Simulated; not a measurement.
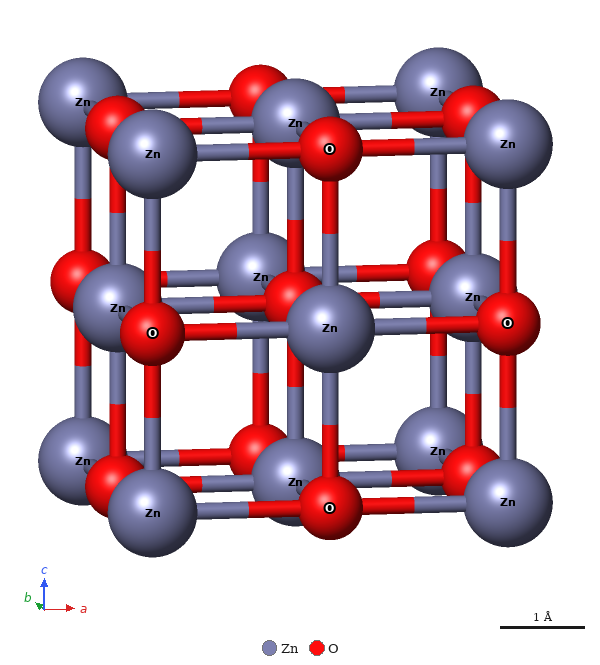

This is a symmetric starting cell of ZnO. A ball-and-stick model of the conventional cell (4 times the calculation's cell), seen slightly off an axis. Lengths and directions refer to the drawn axes.

Theory: DFT PBE, scalar-relativistic, plane waves, PAW. Settings: plane-wave cutoff 420 eV; k-point mesh 14 × 14 × 14; occupations gaussian; smearing width 0.05 eV; no spin polarisation.

The variant: All lengths are scaled by +3.2 % (volume +9.8 %), the atoms keeping their fractional coordinates. No relaxation follows. The starting cell wasn't computed here and needn't be at equilibrium, so the pressure needn't be due to the change alone.

**Predict the response.**

The pressure is −13.1 GPa (not all of it need come from the change, since the unchanged cell can be under pressure at this level too). All forces vanish by symmetry. Among the bonded contacts that change: O–Zn 2.169 → 2.238 Å. The space group stays Fm-3m (No. 225).

Drawn alike, the variant:

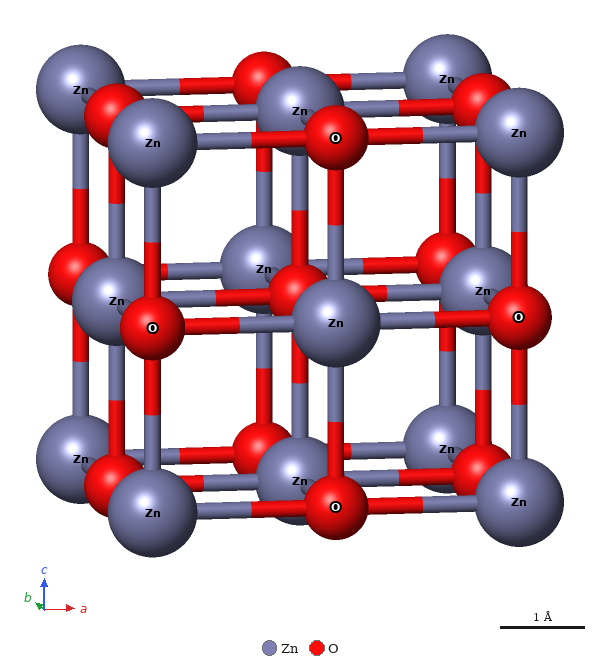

Timing: the PBE single point behind this (2 atoms in its input) took 2.1 s of wall time on one thread (processor not recorded). The program was a development build.
